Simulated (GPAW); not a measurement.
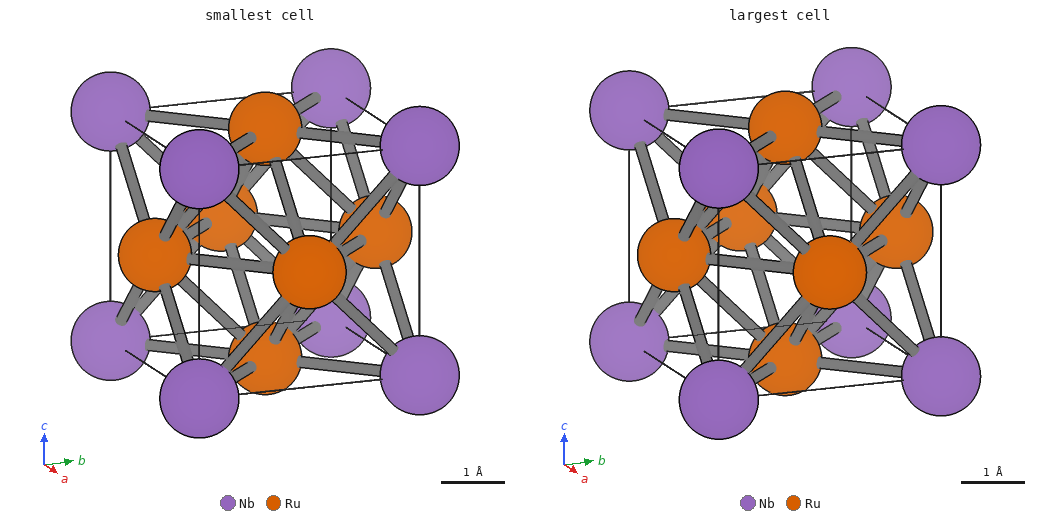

NbRu₃, Cu₃Au (L1₂) type, space group Pm-3m (No. 221), relaxed (cell and atoms, zero pressure) with five choices of dispersion term on top of PBEsol; the smallest and the largest of the relaxed conventional cells are drawn to one scale (sticks follow a distance rule). The start was a structure listed in the Materials Project. It needn't be the stable form of this composition.

Alike in all runs: GPAW 26.7.0; functional PBEsol; potentials PAW data sets generated in the run's folder for this functional; cutoff 600 eV; k mesh 7 × 7 × 7 on the run's cell of 4 atoms; occupations fermi-dirac, width 0.05 eV; no spin polarisation; no spin-orbit coupling. All runs are metallic.

```tsv
level	volume (Å³/atom)	a (Å)
D4	14.09	3.834
D3(BJ)-ATM	13.97	3.823
D3	?	?
D3(BJ)	13.88	3.815
none	14.23	3.847
```

Question: Fill in the row of D3.

Answer: Volume 13.91 Å³/atom; a 3.817 Å. That is between D3(BJ) and D3(BJ)-ATM in volume.

Question: Order the levels by the relaxed volume, smallest first.

Answer: D3(BJ) (13.88 Å³/atom), D3 (13.91 Å³/atom), D3(BJ)-ATM (13.97 Å³/atom), D4 (14.09 Å³/atom), none (14.23 Å³/atom). Rows within a few tenths of a per cent can't be told apart.

Caveat: later steps reuse the first step's grids; pairwise dispersion terms can overbind metals strongly.

Timing: 5 timed runs behind this (inputs of 4 atoms) took 2.1 min of wall time each, on one thread of Intel Xeon Platinum 8488C (Sapphire Rapids). For example: PBEsol+D4 cell relaxation, 2.1 min; PBEsol+D3(BJ) cell relaxation, 2.1 min; PBEsol+D3 cell relaxation, 2.1 min; PBEsol cell relaxation, 2.1 min. Each time covers all that its run computed. The hosts were shared, so the times are rough.
